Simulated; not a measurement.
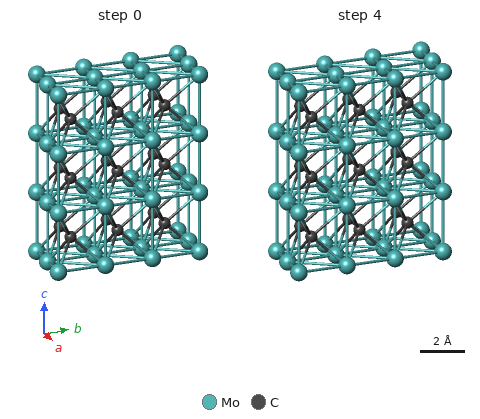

The structure of solid MoC (a generated structure, set up in P-6m2) (coarse preliminary run) before (left) and after (right) a relaxation, at one scale.

A ball-and-stick model of the cell of the calculation, repeated 2 × 3 × 3 with one cell outlined, seen slightly off an axis.

Case: W → Mo on all its sites, cell and atoms relaxed.

Theory: DFT r2SCAN, scalar-relativistic, plane waves, PAW. Set-up: plane-wave cutoff 500 eV; k-point mesh 12 × 12 × 8; occupations gaussian; smearing width 0.1 eV; no spin polarisation; cell and atoms relaxed; force threshold 0.05 eV/Å; at most 60 steps.

> Describe what moved and what it gained.

The atoms keep their places relative to the cell (all moves are under 0.005 Å). Cell: a = b 2.847 → 2.911 Å (+2.2 %), c 2.773 → 2.819 Å (+1.7 %). Volume +6.3 %. Among the contacts that change: Mo–Mo 2.847 → 2.911 Å, Mo–Mo 2.773 → 2.819 Å, C–Mo 2.150 → 2.193 Å. The space group stays P-6m2 (No. 187). After 3 accepted moves (4 points after the start) the energy has fallen by 89.5 meV per cell of the calculation. All forces vanish by symmetry, so only the cell relaxes. Pressure: 24.84 GPa at the start and −0.10 GPa at the end. At 1 point the geometry stayed and the basis and grid were re-selected for the new cell (energy shift of 0.6 meV per cell of the calculation at most each time).

Run time: the r2SCAN cell relaxation behind this (2 atoms in its input) took 35 s on one thread of Arm Neoverse V1, with a peak memory of 0.38 GiB. Launch command: `dft run input.yaml --threads 1 --pin off --max-ram 2560MiB --backend cpu --events-out ev --progress --plain --runs-dir out`. The host was shared, so the time is rough. The program was a development build.
